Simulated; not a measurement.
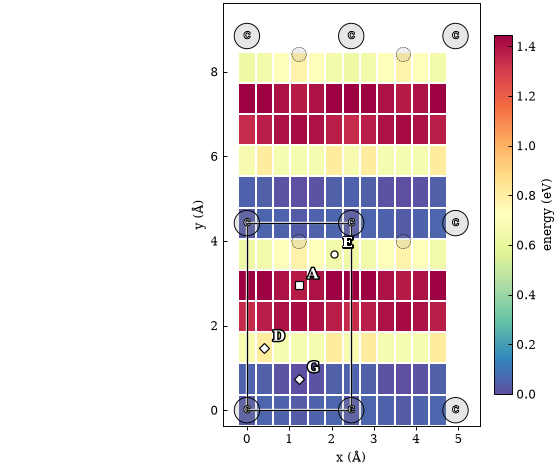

Si on a C(10−1) slab cut from the C2/m phase, its upper half relaxed before the scan (16 atoms of substrate and one adsorbate in a 2 × 1 cell). 
- Si is moved over the surface cell at a fixed height above a rigid substrate; the origin of the map has the adsorbate above C15; the height is held at 2.50 Å.
- Places are given modulo a cell vector. The map is drawn in real space over the plane of the surface.
- The scan uses a 6 × 6 grid; 24 points were computed and 12 follow by symmetry.
- Places are given in fractions of the 1 × 1 surface cell.
- Energies: eV, counted from the lowest grid point.
- Energies and slopes of some neighbouring points disagree (a jump in structure or state, or too coarse a mesh). The magnetic moment jumps between some neighbouring points. At a fixed height the lowest place need not be the adsorption site.
- These are results of an electronic-structure code, DFT PBE+D3(BJ), scalar-relativistic, plane waves, PAW, not measurements. Settings: cutoff 420 eV, k-mesh 6×6×1, gaussian smearing 0.05 eV, spin-polarised.

Drawn: one coloured cell a grid point, labelled circles for the atoms of the top layer and small ones for the second layer, the outline of one cell of the 2 × 2 shown, lettered points.

> Is G the lowest point of the computed grid?

Yes. G, at (3/6, 1/6) of the cell vectors [nearest 2 C at 2.88 Å], has the lowest energy of the grid.

> Rank the lettered points by energy, lowest first.

G (0.00 eV), E (0.65 eV), D (0.81 eV), A (1.38 eV).

PAW datasets: the set soft_1.

Cost: a run of the calculation behind this (17 atoms in its input) took 17 min of wall time on 2 threads of AMD EPYC 9R45 (Zen 5). Command: `dft run input.yaml --threads 2 --pin off --max-ram 6144MiB --backend cpu --events-out ev --progress --plain --runs-dir out`. The host was shared with other jobs. The program was a development build.
